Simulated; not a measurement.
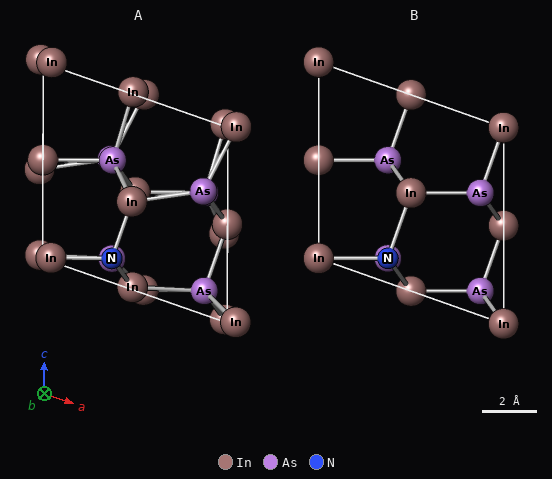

Two geometries of crystalline In₆As₅N (set up in Cm), drawn at one scale. One is the start of a relaxation, the other its converged end. Style: ball-and-stick. Shown: the conventional cell (2 times the calculation's cell), along the b axis. Lengths and directions refer to the drawn axes.

Method: DFT PBE, scalar-relativistic, plane waves, PAW. Settings: plane-wave cutoff 420 eV; k-point mesh 6 × 6 × 6; occupations gaussian; smearing width 0.1 eV; no spin polarisation; cell and atoms relaxed; force threshold 0.015 eV/Å; at most 60 steps.

Which geometry has the lower energy?

Answer. Structure A is the relaxed one. Case: 5 of 6 N sites taken by As, cell and atoms relaxed. After 5 accepted moves (6 points after the start) the energy has fallen by 142 meV per atom. The largest force component goes from 1.3 to 0.0093 eV/Å. The pressure goes from 1.64 to 0.00 GPa. The SCF was repeated once at an unchanged geometry on a basis and grid sized afresh for the cell, which shifted the energy by 0.1 meV per atom at most. An In atom moves most relative to the cell: 0.35 Å along [−1 0 −3]. Largest moves by element: In 0.35 Å, As 0.09 Å, N 0.01 Å. The drawn cell changes as follows: a 7.341 → 7.315 Å (−0.4 %), b 12.716 → 12.725 Å (+0.1 %), c 7.341 → 7.309 Å (−0.4 %), β 109.5° → 109.0°; the volume changes by −0.5 %. Among the contacts that change: In–N 2.596 → 2.249 Å, In–N 2.596 → 2.272 Å, As–In 2.596 → 2.727 Å, As–In 2.596 → 2.704 Å. Among the angles between lasting bonds that change: In–As–In 109.5° → 125.3°, As–In–As 109.5° → 100.0°, As–In–As 109.5° → 100.8°. The space group stays Cm (No. 8). The run took 17 min on 2 threads of Arm Neoverse V1, on a shared host, peak memory 1.6 GiB.
